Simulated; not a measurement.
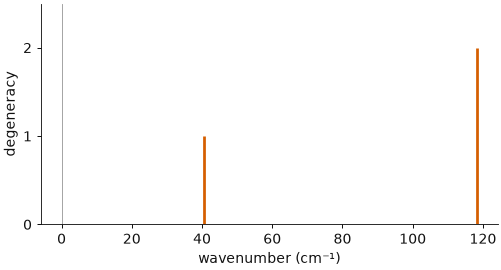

Plotted: zone-centre optical phonon frequencies (the three acoustic modes are left out) for Sn, space group I4_1/amd (No. 141).

Structure:
```yaml
crystal:
  lattice:
    - [-2.97425, 2.97425, 1.61043]
    - [2.97425, -2.97425, 1.61043]
    - [2.97425, 2.97425, -1.61043]
  atoms:
    - { symbol: Sn, position: [0.75000, 0.25000, 0.50000] }
    - { symbol: Sn, position: [0.00000, 0.00000, 0.00000] }
```

Calculation: harmonic phonon frequencies at the zone centre with atoms at rest in the given cell, without the long-range term of polar modes, the three translations left out, imaginary frequencies are negative; plane waves with PAW datasets, Γ-centred k mesh. Level: PBE, no spin polarisation.

wave cutoff 420 eV; k mesh 14×14×14; occupations Fermi–Dirac; smearing width 0.15 eV; pressure 0 GPa; phonon method linear response.

Are there unstable modes?

Answer. No frequency is imaginary, so the structure is stable to these displacements (zone-boundary modes weren't tested here).

Where does the highest mode lie?

Answer. The highest mode lies at 118.3 cm⁻¹.

Note: metal sensitive to the k mesh.

The computed values:

```csv
frequency (cm⁻¹)
40.5
118.3
118.3
```

The PBE phonon run behind this took 3.7 min of wall time on one thread of Intel Xeon at 2.5 GHz (Skylake/Cascade Lake), with a peak memory of 1.6 GiB. The command was `dft run input.yaml --threads 1 --pin off --max-ram 3072MiB --backend cpu --events-out ev --progress --plain --runs-dir out`. The host was shared, so the time is rough. The program was a development build.
